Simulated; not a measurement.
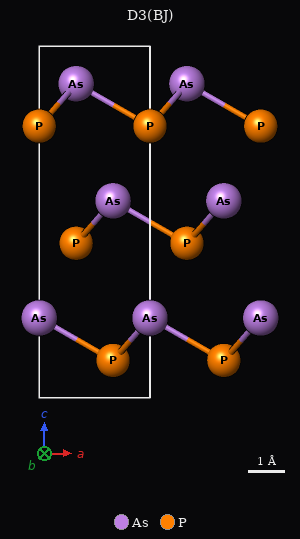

A crystal of AsP (set up in R3m), relaxed (cell and atoms) with several dispersion corrections. The picture shows the result with D3(BJ). The picture is a ball-and-stick view of the conventional cell (3 times the calculation's cell), repeated 2 × 1 × 1 with one cell outlined, seen along the b axis. Lengths and directions refer to the drawn axes.

Computed with an electronic-structure code: r2SCAN, built-in PAW. Set-up: plane-wave cutoff 500 eV; k-point mesh 9 × 9 × 9; occupations fermi-dirac; smearing width 0.05 eV; no spin polarisation; cell and atoms relaxed; force threshold 0.01 eV/Å.

| dispersion correction | volume (Å³/atom) | a (Å) | c (Å) |
| --- | --- | --- | --- |
| D3(BJ) | 18.828 | 3.621 | 9.949 |
| rVV10 | 19.100 | 3.631 | 10.039 |
| D4 | 19.030 | 3.625 | 10.034 |
| D3(BJ)-ATM | 18.997 | 3.625 | 10.018 |
| none | ? | ? | ? |

Estimate the missing row from the others, and compare with the calculation.

Answer. With none the volume is the largest of the series, above rVV10 (19.100). The calculation gives 19.825 Å³/atom (a = 3.627 Å, c = 10.444 Å). In order of volume: D3(BJ) < D3(BJ)-ATM < D4 < rVV10 < none; the spread is 5.3 %.

Whether another phase lies lower wasn't checked.

Time and hardware: 5 timed runs behind this (inputs of 2 atoms) needed 32 to 49 s of wall time each (median 33 s), on 2 threads of Arm Neoverse V2. Of these: r2SCAN+D3(BJ) cell relaxation, 32 s; r2SCAN+D4 cell relaxation, 33 s; r2SCAN cell relaxation, 46 s. This isn't a like-for-like benchmark. The hosts were shared, so the times are rough. The program was a development build.
